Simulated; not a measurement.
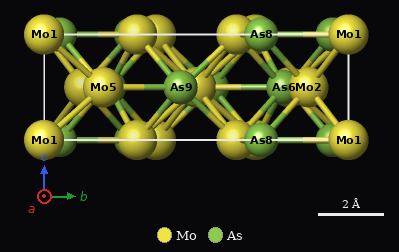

This is the input geometry for a relaxation of solid Mo₅As₄ (a generated structure, set up in I4/m) (coarse preliminary run). A ball-and-stick model of the conventional cell (2 times the calculation's cell), seen along the a axis. Lengths and directions refer to the drawn axes.

Case: Ta → Mo on all its sites, cell and atoms relaxed.

These are results of DFT PBEsol, scalar-relativistic, plane waves, PAW, not measurements.

Input
```yaml
crystal:
  lattice:
    - [-4.6895286051, 4.6895286051, 1.6253616048]
    - [4.6895286051, -4.6895286051, 1.6253616048]
    - [4.6895286051, 4.6895286051, -1.6253616048]
  atoms:
    - { symbol: Mo, position: [0.0, 0.0, 0.0] }
    - { symbol: Mo, position: [0.6319071352, 0.3057059194, 0.9376130546] }
    - { symbol: Mo, position: [0.6942940806, 0.6319071352, 0.3262012158] }
    - { symbol: Mo, position: [0.3680928648, 0.6942940806, 0.0623869454] }
    - { symbol: Mo, position: [0.3057059194, 0.3680928648, 0.6737987842] }
    - { symbol: As, position: [0.7136300977, 0.0516298973, 0.765259995] }
    - { symbol: As, position: [0.9483701027, 0.7136300977, 0.6620002004] }
    - { symbol: As, position: [0.2863699023, 0.9483701027, 0.234740005] }
    - { symbol: As, position: [0.0516298973, 0.2863699023, 0.3379997996] }
basis:
  ecutwfc: 420
kpoints:
  mp_grid: { grid: [6, 6, 6] }
hamiltonian:
  xc: pbesol
scf:
  occupations: { method: gaussian, width: 0.1 }
output:
  forces: true
  stress: true
  eigenvalues: true
relax:
  adjacent_minimum: "off"
  f_tol: 0.05
  max_steps: 60
  cell: { stress_tol: 0.5 }
```

Launched with:
```bash
dft run input.yaml --threads 2 --pin off --max-ram 5120MiB --backend cpu --events-out ev --progress --plain --runs-dir out
```

Where does the relaxation end?

Answer. The energy falls by 52.4 meV per atom in 4 accepted moves (5 points after the start). The largest force component goes from 1 to 0.034 eV/Å. Pressure: 8.15 GPa at the start and 0.13 GPa at the end. The SCF was repeated once at an unchanged geometry on a basis and grid sized afresh for the cell, which shifted the energy by 0.1 meV per atom at most. The largest moves relative to the cell, 0.12 Å, are those of Mo2, Mo3, Mo4 and Mo5. Mo3 goes along [−3 −2 0]. By element the largest moves are Mo 0.12 Å, As 0.05 Å. The drawn cell changes as follows: a = b 9.379 → 9.577 Å (+2.1 %), c 3.251 → 3.239 Å (−0.4 %); the volume changes by +3.9 %. Among the contacts that change: Mo2–Mo4 2.940 → 3.077 Å, Mo2–As8 2.556 → 2.649 Å, Mo1–As6 2.729 → 2.796 Å, Mo1–Mo2 2.737 → 2.778 Å. Bond angles that change, for instance: Mo1–As8–Mo4 118.1° → 121.9°, Mo2–As8–Mo2 79.0° → 75.4°, Mo2–As8–Mo4 71.0° → 73.7°. The space group stays I4/m (No. 87). The run took 40 s on 2 threads of Intel(R) Xeon(R) 6975P-C (Granite Rapids) (shared host), peak memory 0.73 GiB.

The end point in the same view:

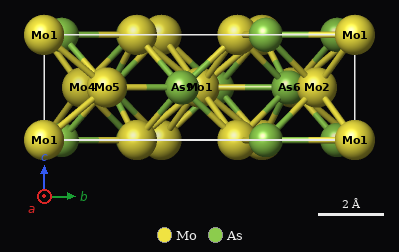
